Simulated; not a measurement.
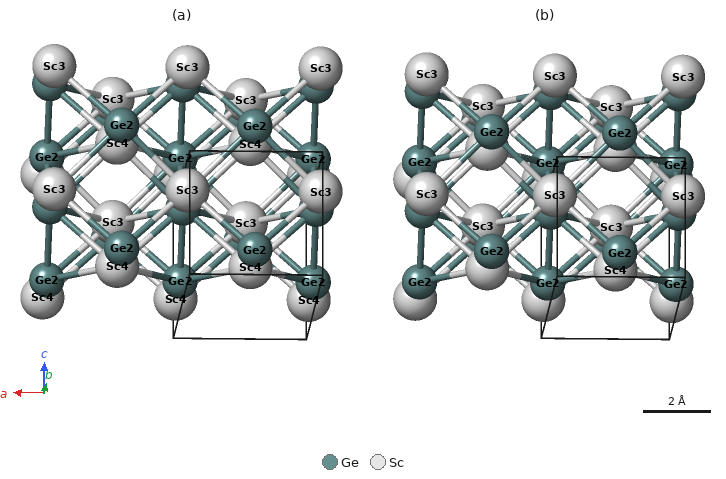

The structure of solid ScGe (set up in Cmcm) before (left) and after (right) a relaxation, at one scale.

A ball-and-stick model of the conventional cell (2 times the calculation's cell), repeated 2 × 1 × 2 with one cell outlined, seen from a free direction. Lengths and directions refer to the drawn axes.

The run lets cell and atoms move.

Computed with Kohn-Sham DFT of a periodic cell, LDA, built-in PAW.

The input:
```yaml
crystal:
  lattice:
    - [2.0048454203, -5.0508365081, 0.0]
    - [2.0048454203, 5.0508365081, 0.0]
    - [0.0, 0.0, 3.77495441]
  atoms:
    - { symbol: Ge, position: [0.41049283, 0.58950717, 0.75] }
    - { symbol: Ge, position: [0.58950717, 0.41049283, 0.25] }
    - { symbol: Sc, position: [0.13699073, 0.86300927, 0.75] }
    - { symbol: Sc, position: [0.86300927, 0.13699073, 0.25] }
hamiltonian:
  xc: lda
  pseudopotentials: { kind: paw }
kpoints:
  mp_grid: { grid: [5, 5, 5] }
scf:
  occupations: { method: fermi_dirac, width: 0.05 }
output:
  forces: true
  stress: true
  eigenvalues: true
relax:
  f_tol: 0.01
  max_steps: 40
  cell: { stress_tol: 0.05, p_target: 5.0 }
```

Launched with:
```bash
dft run input.yaml --threads 2 --pin off --max-ram 5632MiB --backend cpu --events-out ev --progress --plain --runs-dir out
```

> Describe what moved and what it gained.

No atom moves by more than 0.005 Å relative to the cell. Cell: a 4.010 → 3.861 Å (−3.7 %), b 10.102 → 9.741 Å (−3.6 %), c 3.775 → 3.664 Å (−2.9 %). Volume −9.9 %. Some distances before and after: Sc–Sc 3.350 → 3.231 Å, Ge–Sc 3.042 → 2.930 Å, Ge–Sc 2.763 → 2.666 Å, Ge–Sc 2.795 → 2.700 Å. The space group stays Cmcm (No. 63). The energy falls by 10.2 meV per atom in 5 accepted moves (6 points after the start). With the target pressure of 5 GPa, the enthalpy E + pV changes by −69.1 meV per atom. Largest force component: 0.12 eV/Å at the start, 0.0026 eV/Å at the end. Pressure: −5.69 GPa at the start and 5.00 GPa at the end. At 1 point the geometry stayed and the basis and grid were re-selected for the new cell (energy shift of 0.3 meV per atom at most each time).

Run time: the LDA cell relaxation behind this (4 atoms in its input) took 15 s of wall time on 2 threads of Arm Neoverse V1, with a peak memory of 0.4 GiB. The host was shared with other jobs. The program was a development build.
